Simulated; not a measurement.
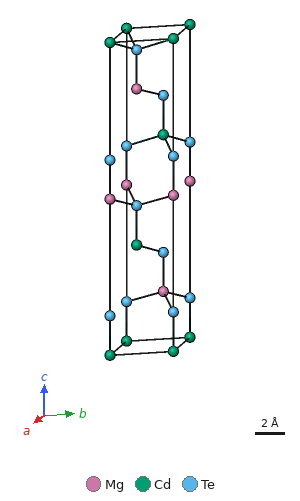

Normal modes of solid MgCdTe2, space group R3m (No. 160), at the zone centre. A ball-and-stick model of the conventional cell (3 times the calculation's cell), seen slightly off an axis. Lengths and directions refer to the drawn axes.

Level of theory: DFT PBEsol, scalar-relativistic, plane waves, PAW. Set-up: plane-wave cutoff 420 eV; k-point mesh 6 × 6 × 6; occupations gaussian; smearing width 0.05 eV; no spin polarisation.

Frequencies are those without the non-analytic (LO–TO) term.

> Give the spectrum at this point.

The calculation's cell holds 4 atoms, so there are 9 optical modes, in 6 levels. The optical modes span 3E + 3A₁. No level is unstable.

| level | symmetry | frequency (cm⁻¹) | activity |
| --- | --- | --- | --- |
| 1 | E | 32 | infrared- and Raman-active |
| 2 | A₁ | 113 | infrared- and Raman-active |
| 3 | A₁ | 141 | infrared- and Raman-active |
| 4 | E | 141 | infrared- and Raman-active |
| 5 | E | 240 | infrared- and Raman-active |
| 6 | A₁ | 248 | infrared- and Raman-active |

The modes drawn as arrows (one member of each degenerate set):

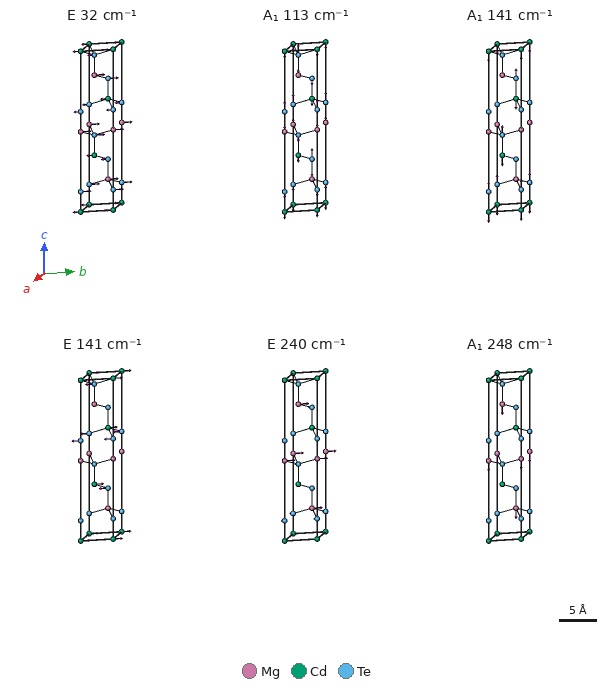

Run time: the PBEsol phonon run behind this took 1.9 min of wall time on 2 threads of Arm Neoverse V1, with a peak memory of 0.66 GiB. Command: `dft run input.yaml --threads 2 --pin off --max-ram 5120MiB --backend cpu --events-out ev --progress --plain --runs-dir out`. The host was shared with other jobs. The program was a development build.
